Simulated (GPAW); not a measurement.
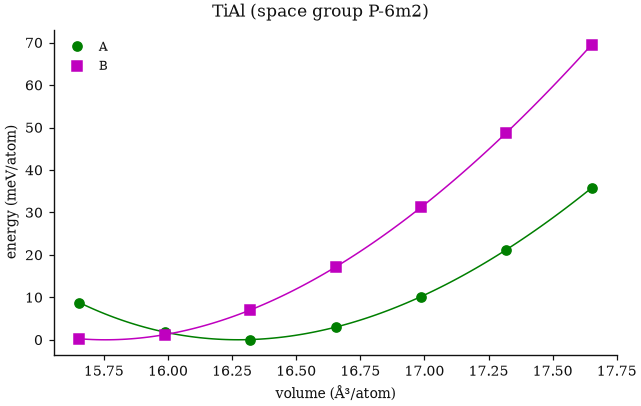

The plot gives the computed energy against volume, with one curve for each functional, for TiAl (space group P-6m2). The labels are replaced by letters. In alphabetical order the cases are: LDA; PBEsol.

Method: PAW DFT in plane waves, on a grid or in atomic orbitals, no spin polarisation; energies at scaled volumes of the given cell, shape and fractions fixed, counted from the fit's minimum, third-order Birch-Murnaghan fit (GPAW 26.7.0). All runs: no spin polarisation.

occupations Fermi–Dirac; smearing width 0.05 eV; wave cutoff 600 eV.

Q: Which letter stands for which functional?

A: A: PBEsol; B: LDA.

Keep in mind: the atomic fractions, and in a volume scan the shape, are frozen while scaling, which makes layered, chain and framework solids too stiff.

Wall-clock times with 2 atoms in the input: LDA equation of state, 1.7 min; PBEsol equation of state, 3 min. They ran on one thread of Arm Neoverse V1. The times give a sense of scale, and aren't a controlled comparison. The hosts were shared with other jobs, which can slow a run.
